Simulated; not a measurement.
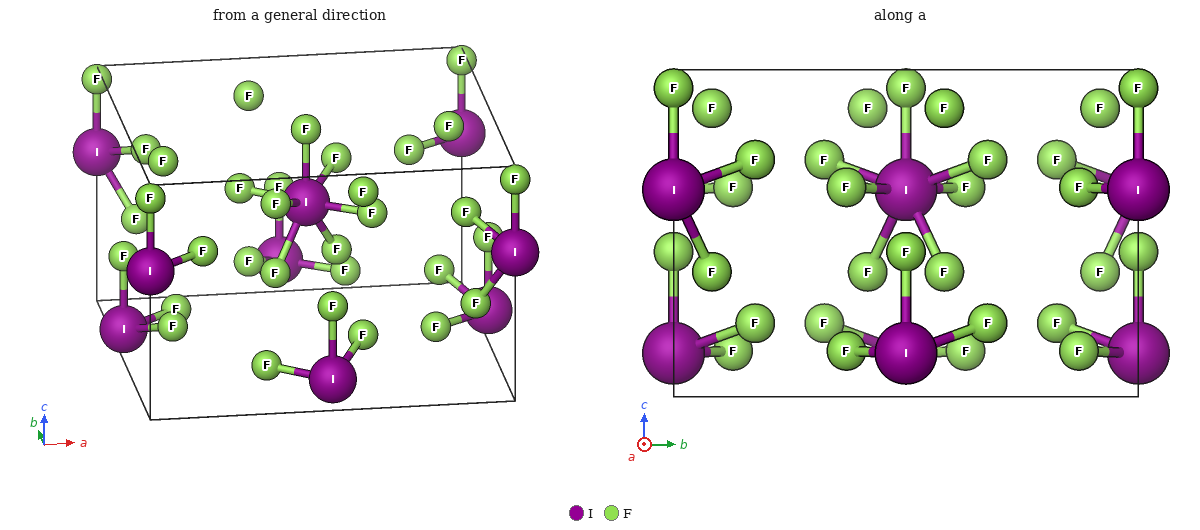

We look at a ball-and-stick model of the crystal from a general direction and along the a axis. The conventional unit cell is drawn as a box.

Size of the cell: a = 8.91 Å, b = 8.57 Å, c = 6.03 Å, α = 90.00°, β = 90.00°, γ = 90.00°.

The composition is IF$_{7}$.

Question: What lattice type does the structure have?

Answer: Base-centred orthorhombic.

Question: To which atoms is each F bonded?

Answer: Each F has one I at about 1.8 to 1.9 Å.

Question: What lies around I?

Answer: Each I has seven F at about 1.8 to 1.9 Å.

Question: What extended units do the bonds make?

Answer: The bonds build separate IF7 groups.

Origin of the cell: a structure listed in the Materials Project. Earlier steps of the study may have refined or changed the cell and positions. A calculation with the program used it as input.

At this level of theory the cell isn't at rest (compressed, at 7 GPa and force components up to 0.8 eV/Å), so its distances can differ from those at equilibrium, the more so the softer the solid.

Cost: the run behind this (16 atoms in its input) took 7.8 min on one thread of Arm Neoverse V1. Launch command: `dft run input.yaml --threads 1 --pin off --max-ram 2560MiB --backend cpu --events-out ev --progress --plain --runs-dir out`. The host was shared with other jobs. The program was a development build.
